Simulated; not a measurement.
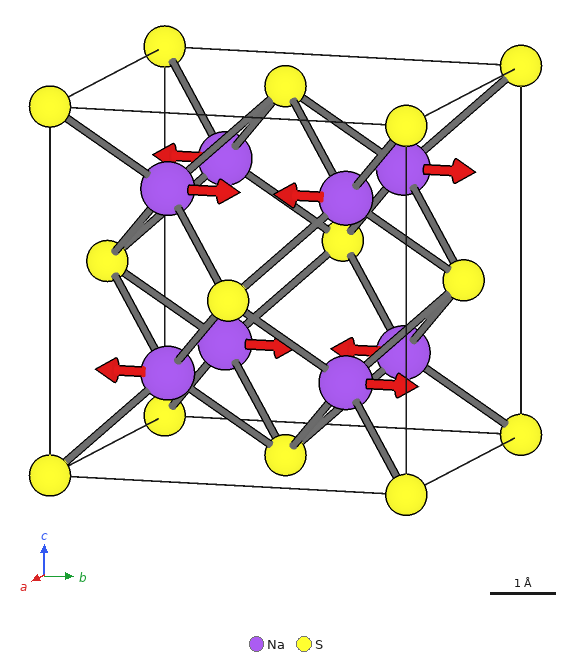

Lattice vibrations of solid Na₂S relaxed at 25 GPa, at the zone centre. The optical levels lie at 300 (×3), 376 (×3) cm⁻¹. One mode is drawn. Displacements are drawn as red arrows; their common scale and sign are arbitrary. A ball-and-stick model of the conventional cell (4 times the calculation's cell), seen slightly off an axis. Lengths and directions refer to the drawn axes.

Computed with DFT PBE, scalar-relativistic, plane waves, PAW. Set-up: plane-wave cutoff 420 eV; k-point mesh 8 × 8 × 8; occupations fixed; target pressure 25 GPa; no spin polarisation.

Frequencies are those without the non-analytic (LO–TO) term.

Which of these frequencies is the drawn mode's?

The level at 300 cm⁻¹. This is the T₂g mode (triply degenerate; one member of the set is drawn), the lowest optical level, Raman-active by symmetry. The S atoms stay at rest; atoms of one kind move against one another, with no net shift of their sublattice.

The PBE phonon run behind this took 63 s on one thread of Arm Neoverse V2, with a peak memory of 0.55 GiB. The command was `dft run input.yaml --threads 1 --pin off --max-ram 1228MiB --backend cpu --events-out ev --progress --plain --runs-dir out`. The host was shared, so the time is rough. The program was a development build.
